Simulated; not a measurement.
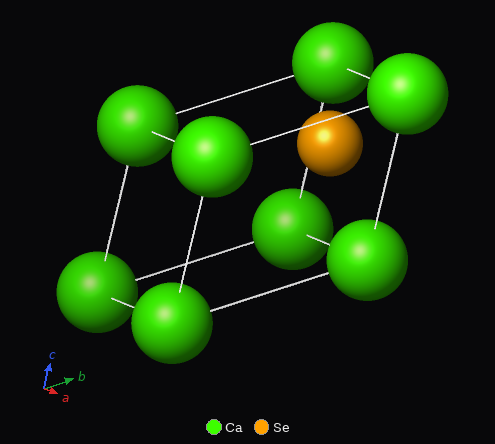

The figure gives a spheres-only picture of the atoms, viewed slightly off an axis. The parallelepiped is the simulation cell.

Here is the input:
```yaml
crystal:
  lattice:
    - [0.0, 3.3, 3.0525]
    - [3.3, 0.0, 3.0525]
    - [3.3, 3.3, 0.0]
  atoms:
    - { symbol: Ca, position: [0.0, 0.0, 0.0] }
    - { symbol: Se, position: [0.75, 0.75, 0.75] }
basis:
  ecutwfc: 420
kpoints:
  mp_grid: { grid: [6, 6, 6] }
hamiltonian:
  xc: pbesol
scf:
  occupations: { method: gaussian, width: 0.05 }
output:
  forces: true
  stress: true
  eigenvalues: true
```

Setup: unnamed code, DFT PBEsol, scalar-relativistic, plane waves, PAW; 420 eV cutoff, a 6×6×6 grid in reciprocal space, Gaussian smearing of 0.05 eV, no spin polarisation.

Metal or not?

An insulator at this level, with a gap of 3.13 eV on the k-mesh (the true edges may lie between mesh points, so the gap can be somewhat smaller).

Would the cell expand or shrink if it could?

The computed pressure is 1.1 GPa (compressed: it would expand).

Provenance: a structure listed in the Materials Project. The cell was then strained or its atoms displaced on purpose. It went into a calculation with the program.

The PBEsol single point behind this (2 atoms in its input) took 3.2 s of wall time on one thread (processor not recorded). The program was a development build.
